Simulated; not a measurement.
Read the following structure.

```
CELL_PARAMETERS angstrom
6.01585 0.00000 0.00000
0.00000 6.01585 0.00000
0.00000 0.00000 25.95067
ATOMIC_POSITIONS crystal
Mg 0.25000 0.25000 0.28876
Mg 0.25000 0.75000 0.28876
Mg 0.75000 0.25000 0.28876
Mg 0.75000 0.75000 0.28876
O 0.50000 0.50000 0.28876
O 0.50000 0.00000 0.28876
O 0.00000 0.50000 0.28876
O 0.00000 0.00000 0.28876
Mg 0.50000 0.50000 0.37072
Mg 0.50000 0.00000 0.37072
Mg 0.00000 0.50000 0.37072
Mg 0.00000 0.00000 0.37072
O 0.75000 0.75000 0.37072
O 0.75000 0.25000 0.37072
O 0.25000 0.75000 0.37072
O 0.25000 0.25000 0.37072
Mg 0.75045 0.74998 0.45287
Mg 0.75042 0.25007 0.45290
Mg 0.24955 0.74999 0.45280
Mg 0.24963 0.25005 0.45288
O 0.99965 0.00024 0.45267
O 0.99966 0.49981 0.45271
O 0.50038 0.00017 0.45245
O 0.50037 0.49988 0.45245
Mg 0.00093 0.99927 0.53418
Mg 0.00097 0.50086 0.53445
Mg 0.49922 0.99933 0.53324
Mg 0.49915 0.50077 0.53318
O 0.25088 0.24993 0.53510
O 0.25041 0.75010 0.53524
O 0.74928 0.25000 0.53665
O 0.74948 0.75011 0.53547
F 0.86038 0.28150 0.71124
C 0.88448 0.26704 0.65985
F 0.00464 0.08220 0.64903
F 0.00271 0.44644 0.64362
H 0.72360 0.26092 0.63991
```

### Summarise the structure in words.

The stoichiometry is Mg16HCO16F3. With Z = 1, the cell contains 16 Mg, 1 H, 1 C, 16 O, 3 F. Around each F lies one C at 1.34 to 1.36 Å. About every C there are three F and one H in a distorted tetrahedral arrangement (1.34 to 1.36 Å to F, 1.10 Å to H). Each H atom is coordinated by one C at 1.10 Å.

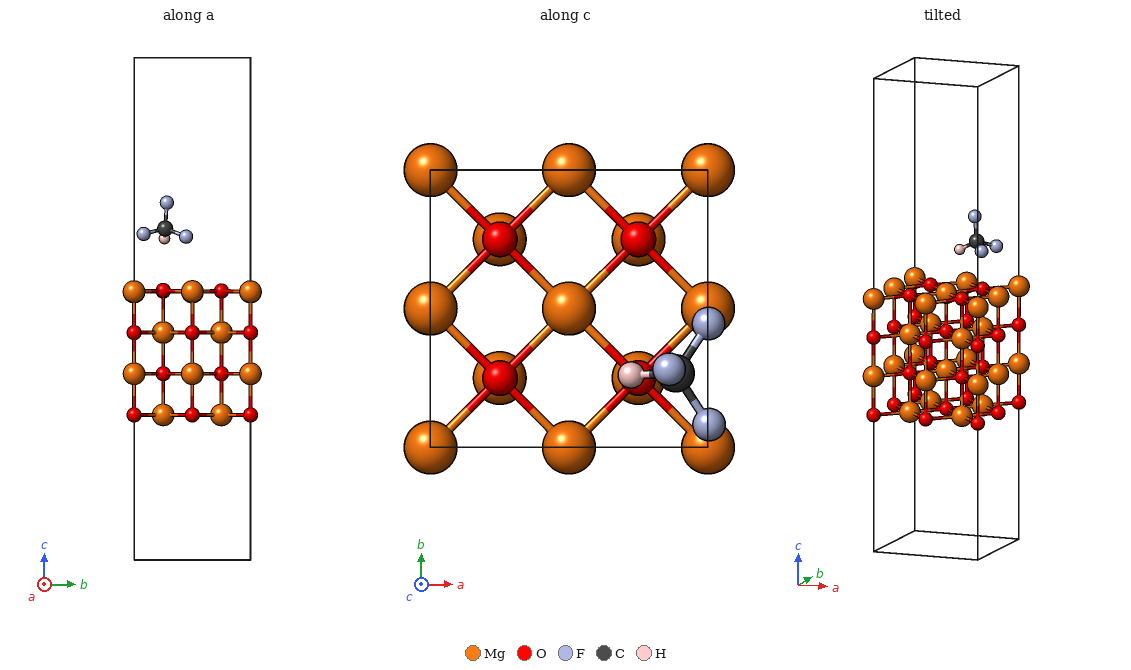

View along the a axis, along the c axis and slightly off an axis, drawn as a ball-and-stick model. The edges of the simulation cell are marked. Finite groups of bonded atoms are drawn whole. Colours: magnesium orange, hydrogen pink, carbon dark grey, oxygen red, fluorine light blue.

Provenance: a measured structure from the Crystallography Open Database, from which, or from its relaxed cell, a slab was cut and an adsorbate added. Earlier steps of the study, as a rule a relaxation of our own, may have changed the cell and positions, so they can lie some per cent off the listed ones. An electronic-structure calculation with the program was run on it.

Timing: the PBE single point behind this (37 atoms in its input) took 30 s of wall time on 4 threads of Intel Xeon Platinum 8259CL (Skylake/Cascade Lake), with a peak memory of 3.3 GiB. Launch command: `dft run input.yaml --threads 4 --pin off --max-ram 10240MiB --backend cpu --events-out ev --progress --plain --runs-dir out`. The host was shared, so the time is rough. The program was a development build.
